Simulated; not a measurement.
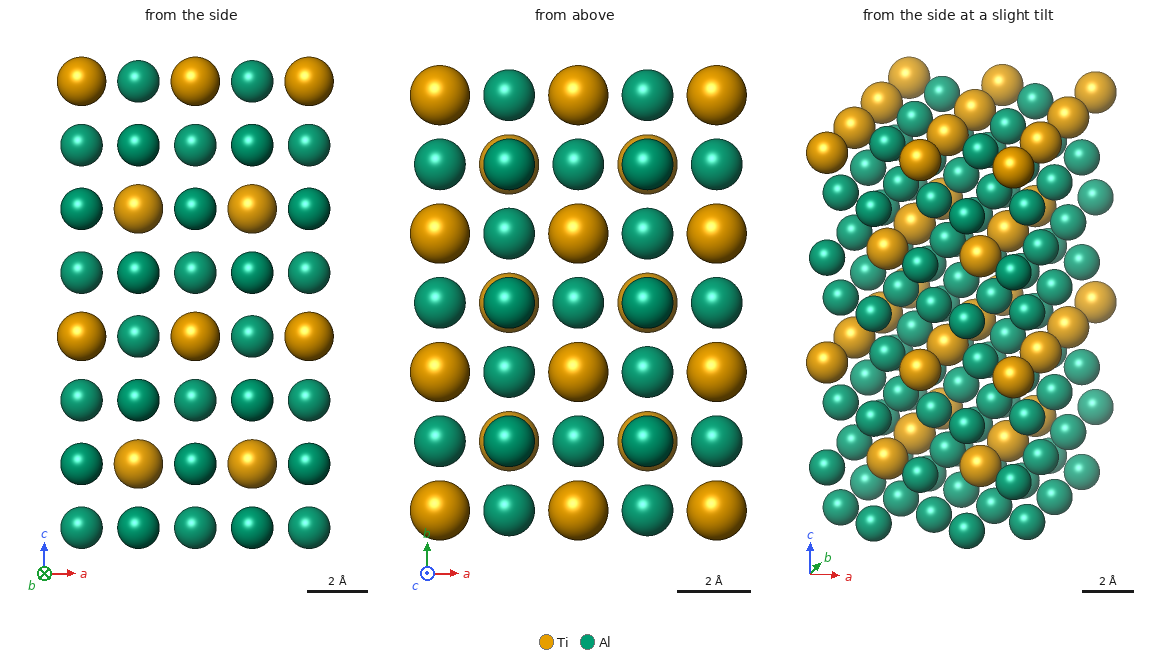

A spheres-only picture of a periodic slab, seen from the side, from above and from the side at a slight tilt. The surface normal points up in side views; the vacuum is left out. 2×3 cells are drawn in the plane, with atoms at the edges repeated.

The cell holds 4 Ti, 12 Al.

### Which species face the vacuum on either side?

The top face ends in Al and Ti, the bottom face in Al. The faces differ, so the slab can carry a dipole.

### Give the thickness from the bottom atom to the top atom.

About 15 Å from the lowest to the highest atom.

### Go down through the slab and list the planes.

Eight planes: TiAl / Al / TiAl / Al / TiAl / Al / TiAl / Al.

The model was built from a structure listed in the Materials Project. The crystal was then opened or pressed together across a cut. An electronic-structure calculation with the program was run on it.

At this level of theory the run's own cell isn't at rest (forces up to 0.7 eV/Å), so its distances can differ from those at equilibrium, the more so the softer the solid.

Time and hardware: the PBEsol single point behind this (16 atoms in its input) took 21 s on 2 threads of AMD EPYC 9R45 (Zen 5), with a peak memory of 1.1 GiB. Launch command: `dft run input.yaml --threads 2 --pin off --max-ram 5120MiB --backend cpu --events-out ev --progress --plain --runs-dir out`. The host was shared, and the program was a development build.
